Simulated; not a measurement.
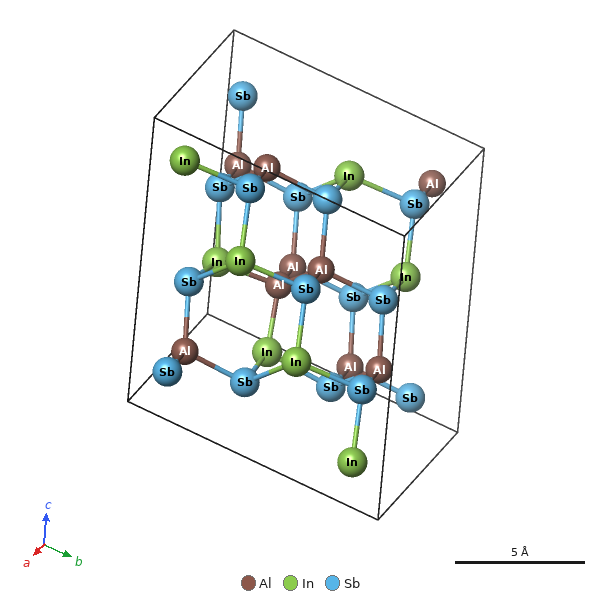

View slightly off an axis, drawn as a ball-and-stick model. Lines trace the edges of the supercell. The host is AlInSb$_{2}$, in a cell of 32 sites, and the cell carries a charge of -2.

### How does this supercell depart from the perfect host?

Aluminium on an antimony site (an antisite). It is bonded to two Al and two In in a distorted tetrahedral arrangement (about 2.6 Å to Al, 2.6 Å to In).

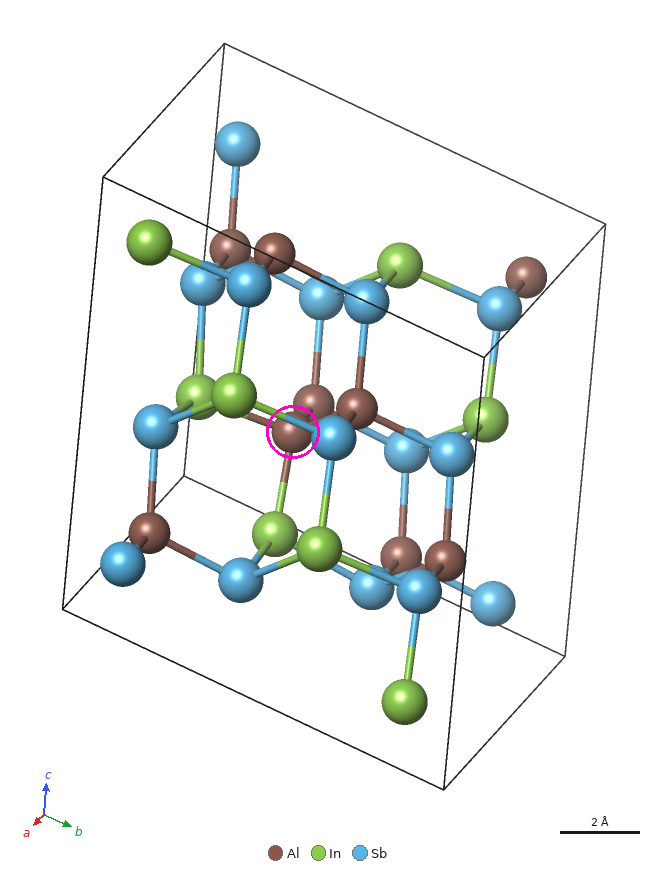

The same cell with a ring at the defect's site.

The atoms were relaxed in the host's cell with DFT PBE, scalar-relativistic, plane waves, PAW.

A run of the PBE relaxation behind this needed 2.2 min (wall time) on 4 threads of Intel Xeon Platinum 8488C (Sapphire Rapids). Shared machine; development build.
